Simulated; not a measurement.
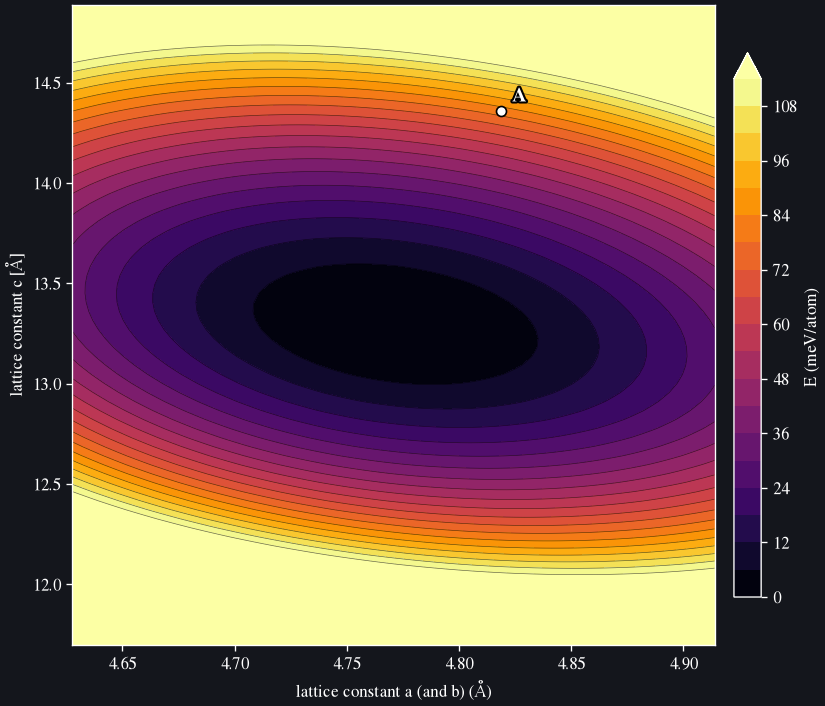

Al2O3 (R-3, No. 148; 10 atoms in the cell). The energy is mapped over the lattice constants a and c of the conventional cell. The first coordinate is: lattice constant a (and b); the second: lattice constant c. Nothing is relaxed (fractional coordinates fixed). The grid has 7 × 7 points. Energies: meV/atom, counted from the lowest grid point. Theory: DFT LDA, scalar-relativistic, plane waves, PAW. Settings: cutoff 520 eV, k-mesh 6×6×6, gaussian smearing 0.05 eV, no spin polarisation.

In the figure: filled contours, one colour for all values above the top of the scale, the point A. Between grid points the surface is interpolated.

Which way does the force act at A, and how strong is it?

A, at lattice constant a (and b) = 4.819 Å, lattice constant c = 14.36 Å, is not a stationary point. The computed force is 270 meV/atom for each Å towards smaller values of lattice constant a (and b) and 131 meV/atom for each Å towards smaller values of lattice constant c.

PAW datasets: the set soft_1.

Timing: a run of the calculation behind this (10 atoms in its input) took 8.6 min of wall time on 2 threads of Arm Neoverse N1. The command was `dft run input.yaml --threads 2 --pin off --max-ram 4096MiB --backend cpu --events-out ev --progress --plain --runs-dir out`. The host was shared, so the time is rough. The program was a development build.
